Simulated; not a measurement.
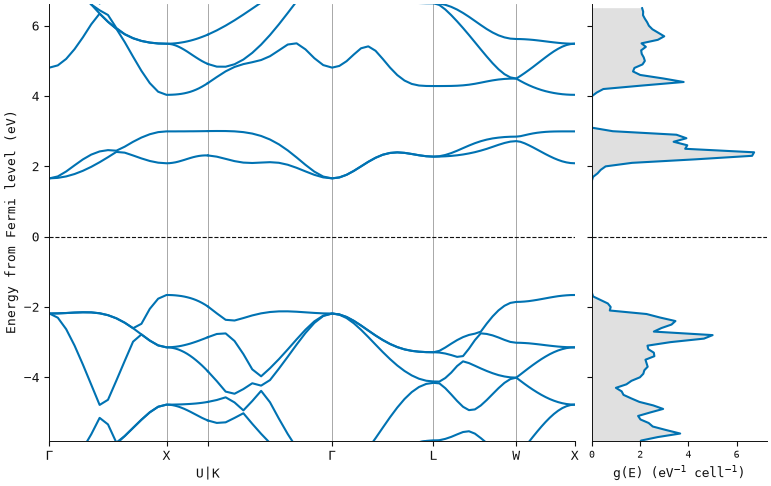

Band structure and density of states. Energies are counted from the Fermi level.

> Which system does the plot belong to?
A. ZrO2, space group Fm-3m (No. 225), 3 atoms in the cell; PBE
B. ZrS2, space group P-3m1 (No. 164), 3 atoms in the cell; PBE+D3(BJ)
C. Rh, space group Fm-3m, 1 atom in the cell; PBE+SOC

A. The material is gapped. The gap along this path is 3.32 eV and indirect, from the valence-band top at X to the conduction-band bottom at Γ; the smallest direct gap is 3.75 eV, at X. The top valence level at X is a single band, not degenerate (spin aside). The top valence band spans 1.6 eV and the lowest conduction band 1.1 eV. A face-centred cubic lattice: the path Γ–X–U|K–Γ–L–W–X runs through the special points of its Brillouin zone.

Method: DFT PBE, scalar-relativistic, plane waves, PAW, no spin polarisation, 8×8×8 k mesh, 420 eV cutoff.

Wall-clock times: PBE single point (3 atoms), 17 s; PBE single point with spin-orbit coupling, 23 s; PBE+D3(BJ) single point (3 atoms), 37 s. They ran on one thread of Arm Neoverse V1. This isn't a like-for-like benchmark. The hosts were shared, and the program was a development build.
